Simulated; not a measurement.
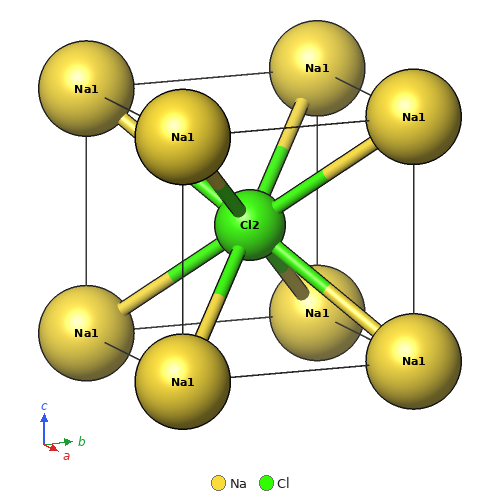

The system is NaCl (Pm-3m, No. 221; 2 atoms in the cell); the picture shows the reference structure. The energy is mapped over volume and the cell's shape. First axis: volume per atom. Second axis: c/a of the conventional cell. Nothing is relaxed (symmetry fixes all fractional coordinates). The scan uses an 11 × 11 grid. Points are written as (first, second). Energies are in meV/atom, from the lowest grid point. The cutoff or the k-mesh is coarse on purpose, so the values aren't converged. The calculation used an electronic-structure code, DFT LDA, scalar-relativistic, plane waves, PAW. Settings: cutoff 340 eV, k-mesh 8×8×8, gaussian smearing 0.05 eV, no spin polarisation.

Its coordinates:

```
CELL_PARAMETERS angstrom
3.36971 0.00000 0.00000
0.00000 3.36971 0.00000
0.00000 0.00000 3.36971
ATOMIC_POSITIONS crystal
Na 0.00000 0.00000 0.00000
Cl 0.50000 0.50000 0.50000
```

Range: volume per atom from 16.84 to 21.43 Å³; c/a of the conventional cell from 0.923 to 1.083.

> What landscape does the calculation give?

The lowest grid point is at (19.13 Å³, 1.000). The highest grid point, (16.84 Å³, 0.923), lies 65.3 meV/atom above the lowest. The gap on the k-mesh is 4.0 eV at the lowest point and runs from 3.2 to 4.6 eV over the map.

```tsv
c/a of the conventional cell ↓, volume per atom →	16.84	17.30	17.75	18.21	18.67	19.13	19.59	20.05	20.51	20.97	21.43
1.083	63.4	47.9	36.5	28.9	24.4	22.7	23.4	26.3	31.0	37.3	45.0
1.066	54.2	39.0	27.8	20.3	16.0	14.5	15.4	18.5	23.3	29.7	37.6
1.049	47.0	32.0	21.0	13.7	9.6	8.2	9.3	12.4	17.4	24.0	31.9
1.033	41.9	27.0	16.1	8.9	5.0	3.7	4.8	8.1	13.2	19.7	27.8
1.016	38.7	23.9	13.2	6.1	2.2	0.9	2.1	5.5	10.6	17.3	25.3
1.000	37.7	22.9	12.2	5.1	1.2	0.0	1.3	4.6	9.7	16.4	24.5
0.984	38.8	23.9	13.2	6.1	2.2	1.0	2.2	5.5	10.6	17.3	25.3
0.968	42.0	27.0	16.2	9.1	5.0	3.8	4.9	8.1	13.2	19.9	27.9
0.953	47.4	32.4	21.4	14.1	9.9	8.5	9.5	12.7	17.6	24.1	32.1
0.938	55.2	39.9	28.6	21.1	16.8	15.2	16.0	19.0	23.8	30.2	38.1
0.923	65.3	49.6	38.1	30.3	25.7	23.9	24.5	27.3	31.9	38.1	45.8
```

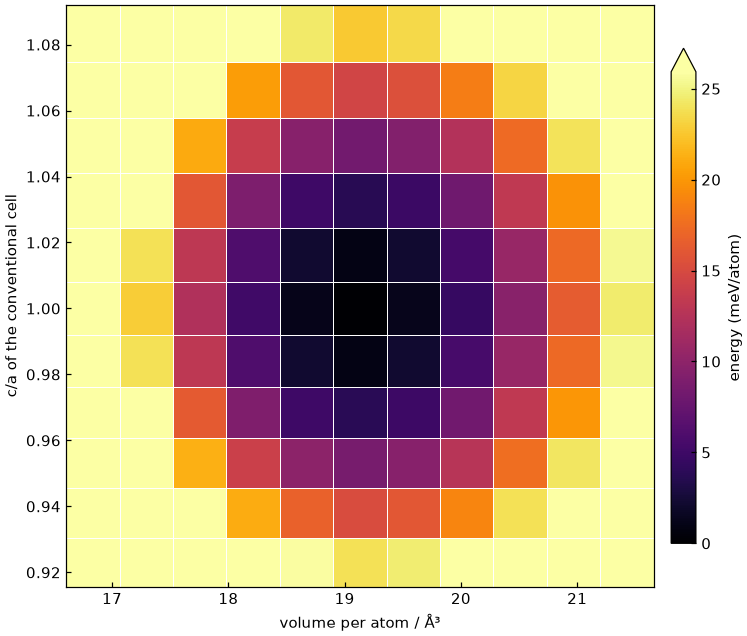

The picture shows one coloured cell a grid point, one colour for all values above the top of the scale.

Each point was launched as `dft run input.yaml --threads 1 --pin off --max-ram 2048MiB --backend cpu --events-out ev --progress --plain --runs-dir out`. The whole map (121 points run) took 2.3 min on 1 thread of Arm Neoverse V2, with other jobs on the host.
